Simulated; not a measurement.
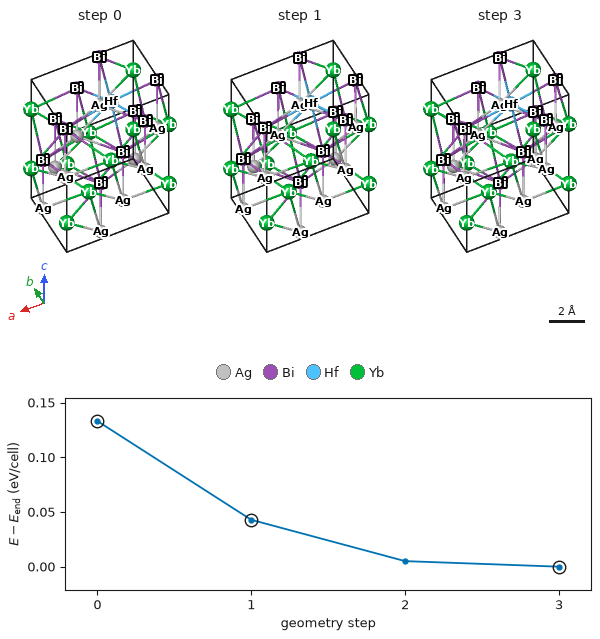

Frames of a relaxation of a defect cell of composition Yb5HfAg6Bi6, marked on the history of the run. Style: ball-and-stick. Shown: the cell of the calculation, reduced to other axes, from a free direction. Lengths and directions refer to the drawn axes.

Theory: DFT PBEsol, scalar-relativistic, plane waves, PAW. Settings: plane-wave cutoff 420 eV; k-point mesh 3 × 3 × 3; occupations gaussian; smearing width 0.05 eV; no spin polarisation; atoms relaxed in a fixed cell; force threshold 0.03 eV/Å; at most 40 steps.

What happens along the run?

Answer. Over 3 geometry steps the energy falls by 0.133 eV per cell of the calculation. The largest force component goes from 0.37 to 0.027 eV/Å. The largest move is that of the Hf atom, 0.17 Å along −c. Largest moves by element: Hf 0.17 Å, Bi 0.11 Å, Ag 0.09 Å, Yb 0.05 Å. The cell doesn't change. Some distances before and after: Ag–Hf 3.099 → 2.938 Å, Bi–Yb 3.471 → 3.347 Å, Bi–Hf 3.471 → 3.382 Å, Bi–Yb 3.235 → 3.314 Å. Cost: 33 s on 8 threads of Intel(R) Xeon(R) 6975P-C (Granite Rapids) (shared host), peak memory 3.3 GiB. From step 0 to 1: Bi atoms move most (0.11 Å), energy −90.3 meV per cell of the calculation. From step 1 to 3: the Hf atom moves most (0.08 Å), energy −42.9 meV per cell of the calculation.

```
step  E − E(0), meV/atom  largest force component, eV/Å
   0                0.00                         0.3734
   1               -5.02                         0.2372
   2               -7.12                         0.0827
   3               -7.40                         0.0265
```

Limits of the set-up: the periodic images lie only 7.5 Å apart, so the values are limited by the cell's size; 4f states are treated without a Hubbard U.
